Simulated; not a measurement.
System: CsBr, space group Pm-3m (No. 221).

Starting cell:
```xyz
2
Lattice="4.2860 0.0000 0.0000 0.0000 4.2860 0.0000 0.0000 0.0000 4.2860" Properties=species:S:1:pos:R:3 pbc="T T T"
Cs    0.0000    0.0000    0.0000
Br    2.1430    2.1430    2.1430
```

Computed with an electronic-structure code: all atoms of one element of a crystal moved along a line, all else fixed, by plane-wave density functional theory with PAW datasets, free energies less that of the undisturbed cell; scalar-relativistic. Level: r2SCAN, no spin polarisation.

wave cutoff 500 eV; k mesh 6×6×6; occupations Gaussian; smearing width 0.05 eV; k shift (0, 0, 0) (mesh steps); start as given; moved element Cs; direction (0, 1, 0) (Cartesian unit vector).

The points at displacement −0.375, −0.125, 0.25 and 0.5 follow from computed ones by symmetry.

What does the calculation give for the energy change and force along the direction (sum over moved atoms) against displacement? The displacement takes the values −0.5000, −0.3750, −0.2500, −0.1250, 0.0000, 0.0625, 0.1250, 0.1875, 0.2500, 0.3125, 0.3750, 0.4375, 0.5000 Å.

The energy rises on both sides of the starting structure, which is therefore the lowest of these points. The energy change is 0.1301 eV/cell at displacement −0.5000 Å and 0.1301 eV/cell at 0.5000 Å; the lowest computed point is at displacement 0.0000 Å (0.0000 eV/cell), and no other minimum shows. The force along the direction (sum over moved atoms) falls from 0.53 eV/Å at displacement −0.5000 Å to −0.53 eV/Å at 0.5000 Å, and changes sign near 0.00 Å. The harmonic force constant k (E = k x²/2 near the start) is 1.02 eV/Å².

```csv
displacement (Å),energy change (eV/cell),force along the direction (sum over moved atoms) (eV/Å)
-0.5000,0.1301,0.53
-0.3750,0.0725,0.39
-0.2500,0.0320,0.26
-0.1250,0.0080,0.13
0.0000,0.0000,0.00
0.0625,0.0020,-0.06
0.1250,0.0080,-0.13
0.1875,0.0179,-0.19
0.2500,0.0320,-0.26
0.3125,0.0501,-0.32
0.3750,0.0725,-0.39
0.4375,0.0991,-0.46
0.5000,0.1301,-0.53
```

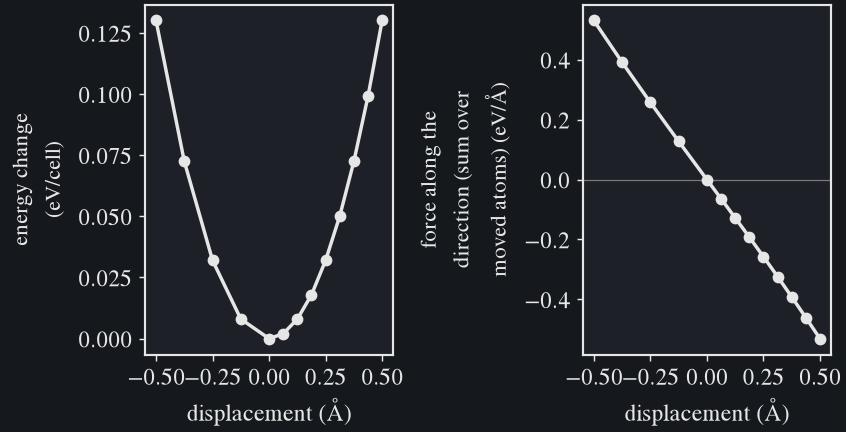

Keep in mind: reference crystal is not relaxed.

Time and hardware: 9 of the runs behind this (r2SCAN single point; inputs of 2 atoms) took 5 to 11 s of wall time each (median 6 s), on one thread of Arm Neoverse N1 or virtual AMD Turin (Zen 5). Launch command of the longest: `dft run input.yaml --threads 1 --pin off --max-ram 2560MiB --backend cpu --events-out ev --progress --plain --runs-dir out`. The hosts were shared, and the program was a development build.
